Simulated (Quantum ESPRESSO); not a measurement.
**TiClO: 6 runs along one coordinate**

System: TiClO (Pmmn, 6 atoms in the cell).
Method: Kohn-Sham DFT of a periodic cell, r2SCAN, SG15 PBE 1.2, no spin polarisation (Quantum ESPRESSO 7.5).

The 6 runs differ only in the geometry, by an even scaling of the cell at fixed fractional positions. The structure derives from an entry of the Crystallography Open Database.

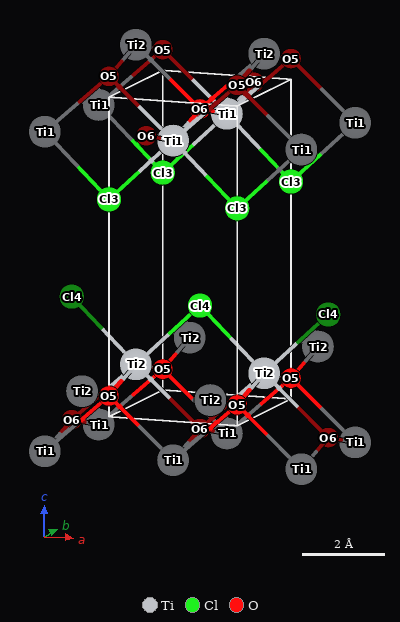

Figure 1. The structure of run 4 (ball-and-stick view of the cell of the calculation, seen slightly off an axis; neighbours outside the cell are drawn fainter; atoms are numbered from 1 in the order of the input). An atom can appear more than once, as a periodic image.

**Input of run 4**
```
&CONTROL
  calculation = 'scf'
  prefix = 'pwscf'
  outdir = './tmp'
  pseudo_dir = './pseudo'
  tprnfor = .true.
  tstress = .true.
  disk_io = 'nowf'
/
&SYSTEM
  ibrav = 0
  nat = 6
  ntyp = 3
  ecutwfc = 88
  nbnd = 34
  input_dft = 'r2scan'
  occupations = 'smearing'
  smearing = 'fd'
  degauss = 0.00367493
  nosym = .true.
  nr1 = 40
  nr2 = 48
  nr3 = 96
/
&ELECTRONS
  conv_thr = 1d-08
  electron_maxstep = 120
  mixing_beta = 0.5
/
ATOMIC_SPECIES
Ti    47.8670 Ti_ONCV_PBE-1.2.upf
Cl    35.4500 Cl_ONCV_PBE-1.2.upf
O     15.9990 O_ONCV_PBE-1.2.upf
CELL_PARAMETERS angstrom
   3.3800000000    0.0000000000    0.0000000000
   0.0000000000    3.7900000000    0.0000000000
   0.0000000000    0.0000000000    8.0300000000
ATOMIC_POSITIONS crystal
Ti     0.5000000000    0.0000000000    0.8780000000
Ti     0.0000000000    0.5000000000    0.1220000000
Cl     0.0000000000    0.0000000000    0.6800000000
Cl     0.5000000000    0.5000000000    0.3200000000
O      0.0000000000    0.0000000000    0.0650000000
O      0.5000000000    0.5000000000    0.9350000000
K_POINTS automatic
6 5 3 0 0 0
```

Command:
```bash
OMP_NUM_THREADS=1 mpirun -n 2 pw.x -nk 2 -in pw.in > pw.out
```

Run 5 differs from it as follows:
```diff
-   3.3800000000    0.0000000000    0.0000000000
-   0.0000000000    3.7900000000    0.0000000000
-   0.0000000000    0.0000000000    8.0300000000
+   3.4023847583    0.0000000000    0.0000000000
+   0.0000000000    3.8151000692    0.0000000000
+   0.0000000000    0.0000000000    8.0831803578
```

**Results, with one run withheld**

```tsv
run	volume per atom (Å³)	free energy per atom, from the lowest run given (meV)	pressure (GPa)
1	16.116	24.05	8.00
2	16.459	10.15	5.01
3	16.801	2.34	2.31
4	17.144	0.00	−0.11
5	17.487	?	?
6	17.830	9.63	−4.27
```

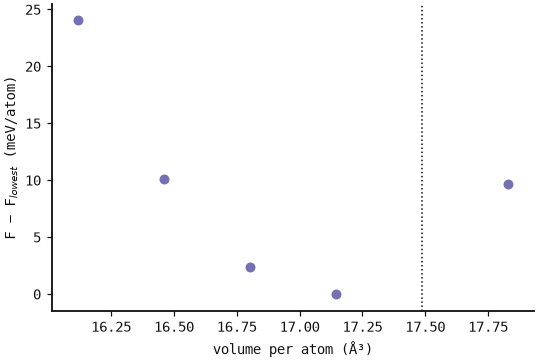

Figure 2. Free energy per atom of the runs given; the dotted line marks run 5.

Estimate the energy of run 5 from the others.

A cubic polynomial in V^(−2/3) (the Birch–Murnaghan form), fitted to the 5 runs given, misses them by at most 0.01 meV per atom. With x = V^(−2/3) − 0.15213 Å⁻², it reads F = 1.6507 + 2020.3 x + 6.1618e+05 x² + 4.2787e+05 x³ (meV per atom). At run 5 it gives 2.59 meV per atom, and the run itself gives 2.60. The slope of the fit gives a pressure −dF/dV of −2.29 GPa there, and the run prints −2.30 GPa. The fit has its minimum at 17.130 Å³ per atom, where V d²F/dV² gives 116 GPa. Cell shape and fractional positions are held, so this is the stiffness under even scaling; the relaxed bulk modulus wasn't computed and can be far lower in a crystal of layers, chains or molecules like this one.

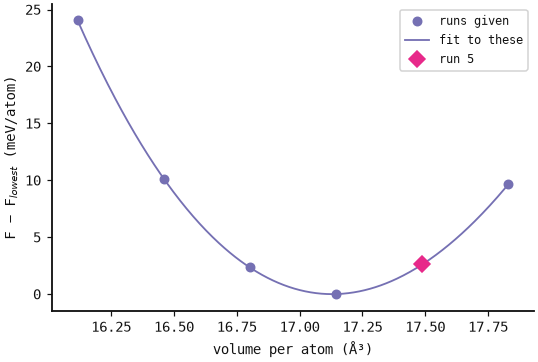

Figure 3. The fit and the withheld run.

**Some lines of the output (run 5)**
```
[...]
     total energy              =    -355.90922347 Ry
     total energy              =    -355.90926355 Ry
     total energy              =    -355.90957157 Ry
     total energy              =    -355.90961314 Ry
     total energy              =    -355.90961616 Ry
     total energy              =    -355.90961542 Ry
     total energy              =    -355.90961690 Ry
     total energy              =    -355.90961713 Ry
     total energy              =    -355.90961717 Ry
     the Fermi energy is     8.1328 ev
!    total energy              =    -355.90961717 Ry
     The total energy is F=E-TS. E is the sum of the following terms:
     Computing stress (Cartesian axis) and pressure
          total   stress  (Ry/bohr**3)                   (kbar)     P=      -22.99
```

Notes: Further notes kept with the run: potentials made for another functional; this file of Cl or I parts from the other sets. Points of doubt noted for this run: coarse mesh; potentials made for another functional; this file of cl or i parts from the other sets.

Time and hardware: 6 timed runs behind this (r2SCAN single point; inputs of 6 atoms) took 8.5 to 9.2 min of wall time each (median 9 min), on 2 MPI ranks of Arm Neoverse V1. The hosts were shared with other jobs.
